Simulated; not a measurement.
This input was run:

```yaml
crystal:
  lattice:
    - [3.9855, 0.0, 0.0]
    - [0.0, 2.8369, 2.84515]
    - [0.0, -2.8369, 2.84515]
  atoms:
    - { symbol: Ba, position: [0.0, 0.0, 0.0] }
    - { symbol: Ti, position: [0.5, 0.5124, 0.5124] }
    - { symbol: O, position: [0.5, 0.99184, 0.50524] }
    - { symbol: O, position: [0.5, 0.50524, 0.99184] }
    - { symbol: O, position: [0.0, 0.4874, 0.4874] }
hamiltonian:
  xc: r2scan
  pseudopotentials: { kind: paw }
kpoints:
  mp_grid: { grid: [7, 7, 7] }
  band_path:
    path:
      - [[0.0, 0.0, 0.0], [0.0, 0.4985522663, -0.4985522663], [0.0, 0.0, -0.5], [-0.5, 0.0, -0.5], [-0.5, 0.4985522663, -0.4985522663], [-0.5, 0.0, 0.0], [0.0, 0.0, 0.0], [0.0, -0.5, -0.5], [0.0, -0.4985522663, -0.5014477337], [-0.5, -0.4985522663, -0.5014477337], [-0.5, -0.5, -0.5], [0.0, -0.5, -0.5]]
      - [[-0.5, 0.0, 0.0], [-0.5, -0.5, -0.5]]
    npoints: 14
scf:
  occupations: { method: fermi_dirac, width: 0.05 }
  n_extra_bands: 12
output:
  forces: true
  stress: true
  eigenvalues: true
  fatbands: true
```

System: BaTiO₃, space group Amm2 (No. 38), 5 atoms in the primitive cell.

r2SCAN, built-in PAW, no spin polarisation, no spin-orbit coupling, 7×7×7 k mesh, 500 eV cutoff.

What will the band structure and density of states look like? The path is Γ–X–S–R–A–Z–Γ–Y–X1–A1–T–Y|Z–T.

The material is gapped. The gap along this path is 2.26 eV and indirect, from the valence-band top at A to the conduction-band bottom at Γ; the smallest direct gap is 2.44 eV, at Γ. At R the top valence band lies only 0.05 eV lower. The top valence level at A is a single band, not degenerate (spin aside). The next level lies only 0.01 eV lower. The top valence band spans 1.0 eV and the lowest conduction band 2.3 eV. The direct gaps are 3.98 eV at R, 3.19 eV at Z and 4.54 eV at T.

The PAW data sets were made with another functional. LDA, GGA and most meta-GGA functionals understate gaps. In reduced coordinates of the cell that was run, X is (0, 0.499, −0.499), S is (0, 0, −0.5), R is (−0.5, 0, −0.5), A is (−0.5, 0.499, −0.499), Z is (−0.5, 0, 0), Y is (0, −0.5, −0.5), X1 is (0, −0.499, −0.501), A1 is (−0.5, −0.499, −0.501) and T is (−0.5, −0.5, −0.5).

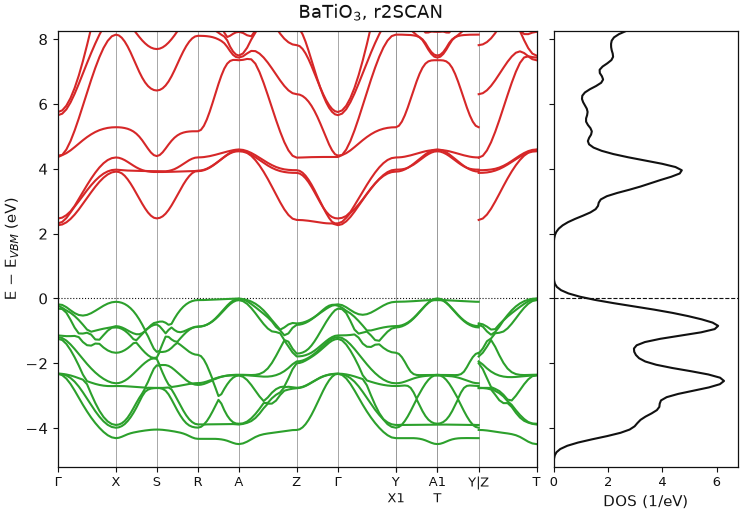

Band structure and density of states. Energies are counted from the top of the valence band. The DOS curve is built from the levels of the k mesh with Gaussians 0.55 eV wide, which also blur the band edges; ripples of that width can come from the mesh.

Timing: a run of the r2SCAN band structure behind this (5 atoms in its input) needed 60 s (wall time) on one thread of Intel Xeon at 2.3 GHz, with a peak memory of 0.6 GiB. The command was `dft run input.yaml --threads 1 --pin off --max-ram 3584MiB --backend cpu --events-out ev --progress --plain --runs-dir out`. The host was shared with other jobs. The program was a development build.
